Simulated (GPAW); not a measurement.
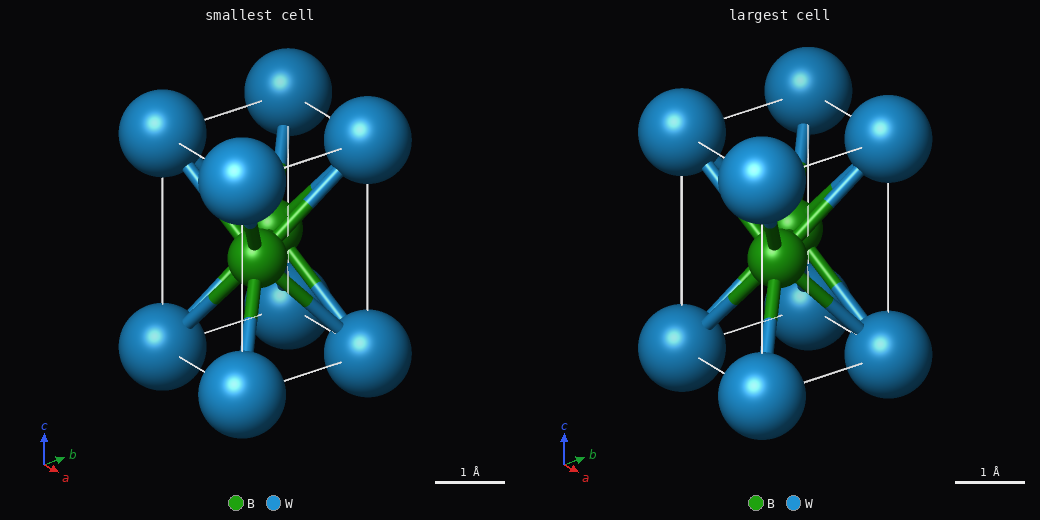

B2W, AlB₂ type, space group P6/mmm (No. 191), relaxed (cell and atoms, zero pressure) with five choices of dispersion term on top of PBEsol; the smallest and the largest of the relaxed conventional cells are drawn to one scale (sticks follow a distance rule). The start was a structure as deposited in the Crystallography Open Database.

Alike in all runs: GPAW 26.7.0; functional PBEsol; potentials PAW data sets generated in the run's folder for this functional; cutoff 800 eV; k mesh 7 × 7 × 6 on the run's cell of 3 atoms; occupations fermi-dirac, width 0.05 eV; no spin polarisation; no spin-orbit coupling. All runs are metallic.

```tsv
level	volume (Å³/atom)	a (Å)	c (Å)
none	8.65	3.036	3.250
D4	8.52	3.027	3.222
D3(BJ)	8.46	3.019	3.215
D3	?	?	?
D3(BJ)-ATM	8.50	3.023	3.222
```

> What does D3 give?

Volume 8.53 Å³/atom; a 3.019 Å; c 3.241 Å. That is between D4 and none in volume.

> Order the levels by the relaxed volume, smallest first.

D3(BJ) (8.46 Å³/atom), D3(BJ)-ATM (8.50 Å³/atom), D4 (8.52 Å³/atom), D3 (8.53 Å³/atom), none (8.65 Å³/atom). Rows within a few tenths of a per cent can't be told apart.

Caveat: later steps reuse the first step's grids; pairwise dispersion terms can overbind metals strongly; spin-orbit coupling is left out, which matters for W, if less for volumes and forces than for levels.

Run times: 5 timed runs behind this (inputs of 3 atoms) took 58 s to 2 min of wall time each (median 65 s), on one thread of Intel Xeon 6975P-C (Granite Rapids). Among them: PBEsol+D3(BJ) cell relaxation, 58 s; PBEsol+D3 cell relaxation, 61 s; PBEsol cell relaxation, 65 s; PBEsol+D4 cell relaxation, 2 min. Each time covers all that its run computed. The hosts were shared with other jobs.
